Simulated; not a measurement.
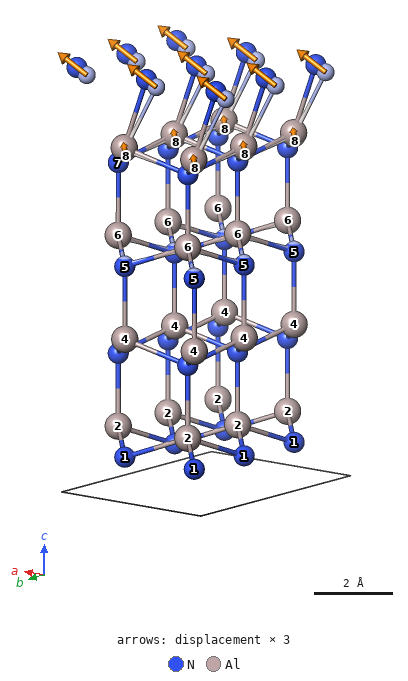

A constrained relaxation of a slab of composition Al₄N₅ (cut from the P6_3mc phase). The starting structure is drawn faded, the final one solid; orange arrows show the displacements, 3 times their true length.

The picture is a ball-and-stick view of the 2 × 3 repeat of the cell, outlined in the plane, without the vacuum, seen from a free direction.

Case: N put at a bridge N-Al site. The slab is the (0 0 1) face of AlN with N on it. 4 atoms are held fixed.

Computed with an electronic-structure code, DFT r2SCAN, scalar-relativistic, plane waves, PAW.

Input
```yaml
crystal:
  lattice:
    - [3.106665338, 0.0, 0.0]
    - [-1.553332669, 2.6904511037, 0.0]
    - [0.0, 0.0, 27.0569797326]
  atoms:
    - { symbol: "N", position: [0.3333333333, 0.6666666667, 0.3141518412] }
    - { symbol: Al, position: [0.6666666667, 0.3333333333, 0.3359344817] }
    - { symbol: "N", position: [0.6666666667, 0.3333333333, 0.4061503734] }
    - { symbol: Al, position: [0.3333333333, 0.6666666667, 0.427933014] }
    - { symbol: "N", position: [0.3333333333, 0.6666666667, 0.5001793777] }
    - { symbol: Al, position: [0.6666666667, 0.3333333333, 0.518033107] }
    - { symbol: "N", position: [0.6666666667, 0.3333333333, 0.5910704309] }
    - { symbol: Al, position: [0.3333333333, 0.6666666667, 0.6099840395] }
    - { symbol: "N", position: [0.0, 0.5, 0.6728144077], spin: 3.0 }
basis:
  ecutwfc: 500
kpoints:
  mp_grid: { grid: [9, 9, 1] }
hamiltonian:
  xc: r2scan
scf:
  occupations: { method: gaussian, width: 0.05 }
output:
  forces: true
  eigenvalues: true
  populations: true
  write_density: true
  write_potential: true
  elf: true
  volumetric_format: npy
magnetization:
  spin_polarized: true
relax:
  adjacent_minimum: "off"
  f_tol: 0.03
  max_steps: 70
  constraints: [{ sites: [0, 1, 2, 3] }]
efield:
  axis: 3
  dipole_correction: true
  ramp_width: 0.04
```

Run as
```bash
dft run input.yaml --threads 2 --pin off --max-ram 5120MiB --backend cpu --events-out ev --progress --plain --runs-dir out
```

Question: Atoms of which element are displaced furthest, and by how much?

Answer: Nitrogen: up to 0.33 Å, against 0.08 Å for aluminium.

Question: Describe the change and its energy.

Answer: The largest move is that of N9, 0.33 Å at 56° to the normal (+c side). By element the largest moves are N 0.33 Å, Al 0.08 Å. The cell doesn't change. Among the contacts that change: Al6–N7 1.976 → 1.895 Å, Al4–N5 1.955 → 1.897 Å, N7–Al8 1.865 → 1.911 Å, N5–Al6 1.858 → 1.890 Å. Bond angles that change, for instance: N7–Al8–N9 78.1° → 89.5°, N5–Al6–N7 105.1° → 108.5°, Al4–N5–Al6 105.1° → 108.4°. Over 4 geometry steps the energy falls by 0.249 eV per cell of the calculation. Largest force component left free by the constraints: 2.1 eV/Å at the start, 0.023 eV/Å at the end.

Limits of the set-up: the periodic images lie only 3.1 Å apart, so the values are limited by the cell's size.

The r2SCAN relaxation behind this (9 atoms in its input) took 1.7 min on 2 threads of AMD EPYC 9R45 (Zen 5), with a peak memory of 1.2 GiB. The host was shared with other jobs. The program was a development build.
